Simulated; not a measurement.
In24P25 (cell charge +3, with a compensating background) (cell with a defect)

The calculation's input:

```
crystal:
  lattice:
    - [-4.2062756311, 7.2854831037, -6.905050051]
    - [8.4125512622, 0.0, -6.905050051]
    - [-4.2062756311, -7.2854831037, -6.905050051]
  atoms:
    - { symbol: In, position: [0.9988688001, 0.1680850506, 0.3290171472] }
    - { symbol: In, position: [0.6650277681, 0.3351221405, 0.4958037954] }
    - { symbol: In, position: [0.3290171472, 0.9988688001, 0.1680850506] }
    - { symbol: In, position: [0.1689660679, 0.8309068436, 0.4935176056] }
    - { symbol: In, position: [0.8309068436, 0.4935176056, 0.1689660679] }
    - { symbol: In, position: [0.4958037954, 0.6650277681, 0.3351221405] }
    - { symbol: In, position: [0.1680850506, 0.3290171472, 0.9988688001] }
    - { symbol: In, position: [0.8273170481, 1.0083058688, 0.6461719875] }
    - { symbol: In, position: [0.4935176056, 0.1689660679, 0.8309068436] }
    - { symbol: In, position: [1.0083058688, 0.6461719875, 0.8273170481] }
    - { symbol: In, position: [0.6461719875, 0.8273170481, 1.0083058688] }
    - { symbol: In, position: [0.3351221405, 0.4958037954, 0.6650277681] }
    - { symbol: In, position: [0.3332920734, 0.1672994192, 0.4981310199] }
    - { symbol: In, position: [1.0020554054, 0.3317581082, 0.6655028709] }
    - { symbol: In, position: [0.6655028709, 1.0020554054, 0.3317581082] }
    - { symbol: In, position: [0.4987598856, 0.8332178302, 0.6661638791] }
    - { symbol: In, position: [0.1672994192, 0.4981310199, 0.3332920734] }
    - { symbol: In, position: [0.8332178302, 0.6661638791, 0.4987598856] }
    - { symbol: In, position: [0.4981310199, 0.3332920734, 0.1672994192] }
    - { symbol: In, position: [0.1705353359, 1.002100514, 0.8352928824] }
    - { symbol: In, position: [0.8352928824, 0.1705353359, 1.002100514] }
    - { symbol: In, position: [0.3317581082, 0.6655028709, 1.0020554054] }
    - { symbol: In, position: [1.002100514, 0.8352928824, 0.1705353359] }
    - { symbol: In, position: [0.6661638791, 0.4987598856, 0.8332178302] }
    - { symbol: P, position: [0.8734095798, 0.0414947293, 0.2079819706] }
    - { symbol: P, position: [0.5408655346, 0.2087112874, 0.3740988718] }
    - { symbol: P, position: [0.2079819706, 0.8734095798, 0.0414947293] }
    - { symbol: P, position: [0.0411461486, 0.7055050382, 0.3758134825] }
    - { symbol: P, position: [0.7055050382, 0.3758134825, 0.0411461486] }
    - { symbol: P, position: [0.3740988718, 0.5408655346, 0.2087112874] }
    - { symbol: P, position: [0.0414947293, 0.2079819706, 0.8734095798] }
    - { symbol: P, position: [0.705162128, 0.8725569288, 0.5379125039] }
    - { symbol: P, position: [0.3758134825, 0.0411461486, 0.7055050382] }
    - { symbol: P, position: [0.8725569288, 0.5379125039, 0.705162128] }
    - { symbol: P, position: [0.5379125039, 0.705162128, 0.8725569288] }
    - { symbol: P, position: [0.2087112874, 0.3740988718, 0.5408655346] }
    - { symbol: P, position: [0.2051662603, 0.0430488907, 0.3764991998] }
    - { symbol: P, position: [0.8756522462, 0.2157961649, 0.535210807] }
    - { symbol: P, position: [0.535210807, 0.8756522462, 0.2157961649] }
    - { symbol: P, position: [0.3736081574, 0.7067152815, 0.5449153909] }
    - { symbol: P, position: [0.0430488907, 0.3764991998, 0.2051662603] }
    - { symbol: P, position: [0.7067152815, 0.5449153909, 0.3736081574] }
    - { symbol: P, position: [0.3764991998, 0.2051662603, 0.0430488907] }
    - { symbol: P, position: [0.0340109887, 0.875257394, 0.7169242656] }
    - { symbol: P, position: [0.7169242656, 0.0340109887, 0.875257394] }
    - { symbol: P, position: [0.2157961649, 0.535210807, 0.8756522462] }
    - { symbol: P, position: [0.875257394, 0.7169242656, 0.0340109887] }
    - { symbol: P, position: [0.5449153909, 0.3736081574, 0.7067152815] }
    - { symbol: P, position: [0.8984522587, 0.8984522587, 0.8984522587] }
  host:
    lattice:
      - [4.2062756311, 0.0, 0.0]
      - [-2.1031378155, 3.6427415518, 0.0]
      - [0.0, 0.0, 6.905050051]
    atoms:
      - { symbol: In, position: [0.6666666667, 0.3333333333, 0.5001684391] }
      - { symbol: In, position: [0.3333333333, 0.6666666667, 0.0001684391] }
      - { symbol: P, position: [0.6666666667, 0.3333333333, 0.8748325609] }
      - { symbol: P, position: [0.3333333333, 0.6666666667, 0.3748325609] }
total_charge: 3
basis:
  ecutwfc: 420
  xc_grid: 2
kpoints:
  mp_grid: { grid: [2, 2, 2], shift: [0.5, 0.5, 0.5] }
hamiltonian:
  xc: pbe
scf:
  occupations: { method: gaussian, width: 0.01 }
output:
  forces: true
  stress: false
  eigenvalues: true
  charged_corrections:
    defect_position: [0.85714286, 0.85714286, 0.85714286]
    epsilon: [[13.8954, 0.0, 0.0], [0.0, 13.8954, 0.0], [0.0, 0.0, 14.9064]]
  write_density: true
  write_potential: true
  elf: true
  volumetric_format: npy
relax:
  adjacent_minimum: "off"
  f_tol: 0.025
  max_steps: 45
```

Run with:

```sh
dft run input.yaml --threads 4 --pin off --max-ram 10240MiB --backend cpu --events-out ev --progress --plain --runs-dir out
```

The fields are those of the run's last geometry, not of the input's.

Level of theory: DFT PBE, scalar-relativistic, plane waves, PAW.

### What will maps of the valence pseudo-density and electron localisation function show?

In–P (2.53 Å): ρ is about 0.46 e/Å³ halfway; the ELF peaks at about 0.90 in the valence shell of P, 0.9 Å from its nucleus, and is about 0.55 at the midpoint.
In–P (2.57 Å): ρ at the midpoint is about 0.43 e/Å³; the ELF peaks at about 0.90 in the valence shell of P, 0.9 Å from its nucleus, and is about 0.55 at the midpoint.

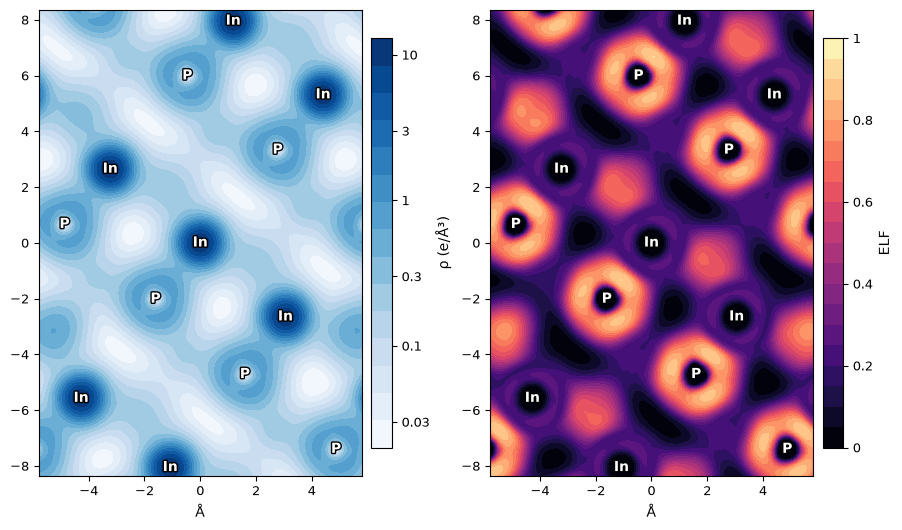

Computed valence pseudo-density and electron localisation function on the (011̄) plane of the calculation cell, in this order. 

In a PAW calculation such maps are meaningful between the atoms, not at the nuclei.

Time and hardware: the PBE relaxation behind this (49 atoms in its input) took 6.1 min (wall time) on 4 threads of Intel Xeon at 2.5 GHz (Skylake/Cascade Lake), with a peak memory of 3.3 GiB. The machine was shared with other jobs. The program was a development build.
